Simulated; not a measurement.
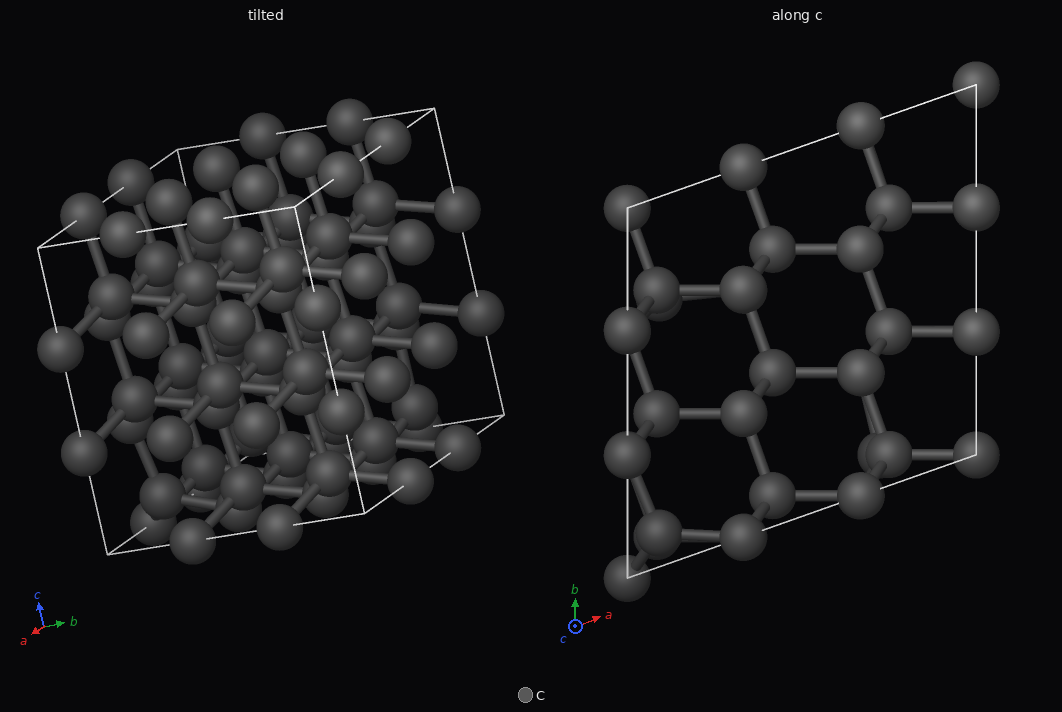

A ball-and-stick rendering, viewed slightly off an axis and along the c axis. The frame is the simulation cell; atoms at its boundary are shown with their periodic copies.

Caption:

The element is carbon. Space group: F-43m (No. 216). Lattice: face-centred cubic. The cell holds 53 atoms. The coordination, counted out to bonding distance, is C 3 to 4 (mean 3.9). The bonds build a three-dimensional framework.

Source of the structure: a measured structure from the Crystallography Open Database, repeated into a supercell with a point defect put in. The atoms were relaxed in a fixed cell with DFT, PBE, plane-wave PAW, scalar-relativistic.

At this level of theory the cell isn't at rest (compressed, at 4 GPa), so its distances can differ from those at equilibrium, the more so the softer the solid.

The run behind this (53 atoms in its input) needed 7.8 min (wall time) on one thread of Arm Neoverse V2. The host was shared, so the time is rough. The program was a development build.
